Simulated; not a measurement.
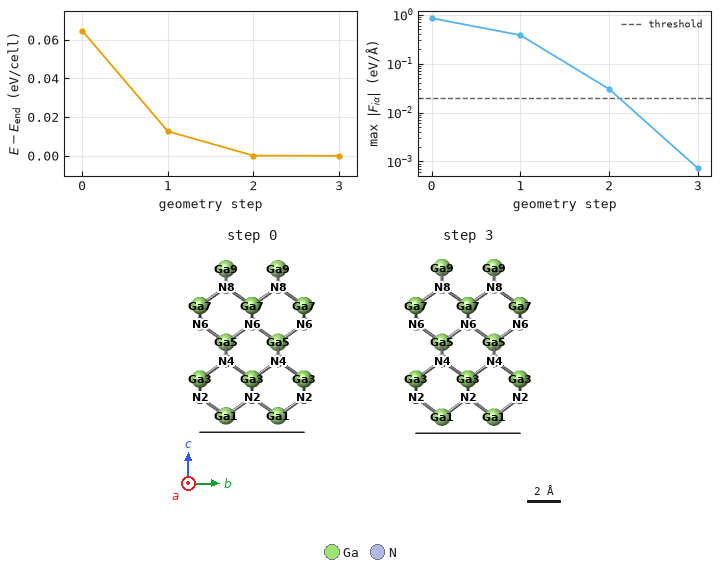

First and last geometry of a relaxation of a slab of composition Ga$_{5}$N$_{4}$ (cut from the F-43m phase), with the history of the run. A ball-and-stick model of the 2 × 2 repeat of the cell, outlined in the plane, without the vacuum, seen along the a axis.

Case: (1 0 0) slab, atoms relaxed. The slab is the (1 0 0) face of GaN.

All numbers below come from DFT PBEsol, scalar-relativistic, plane waves, PAW. Set-up: plane-wave cutoff 420 eV; k-point mesh 8 × 8 × 1; occupations gaussian; smearing width 0.05 eV; no spin polarisation; dipole correction; atoms relaxed in a fixed cell; force threshold 0.02 eV/Å; at most 60 steps.

**Did the run converge, and what did it change?**

It converged. The energy falls by 64.7 meV per cell of the calculation in 3 geometry steps. Largest force component: 0.85 eV/Å at the start, 0.00072 eV/Å at the end. The largest moves relative to the structure's centre, 0.076 Å, are those of Ga1 and Ga9. Ga9 goes along the normal (+c). Largest moves by element: Ga 0.076 Å, N 0.002 Å. The cell stays as it was. Among the contacts that change: Ga1–N2 1.948 → 1.992 Å. Bond angles that change, for instance: Ga9–N8–Ga9 109.5° → 106.0°, N8–Ga9–N8 109.5° → 106.0°.

Limits of the set-up: the cell has an odd number of electrons but was run without spin polarisation.

Run time: the PBEsol relaxation behind this (9 atoms in its input) took 2.6 min (wall time) on one thread of Arm Neoverse V1, with a peak memory of 0.54 GiB. Command: `dft run input.yaml --threads 1 --pin off --max-ram 2560MiB --backend cpu --events-out ev --progress --plain --runs-dir out`. The host was shared, so the time is rough. The program was a development build.
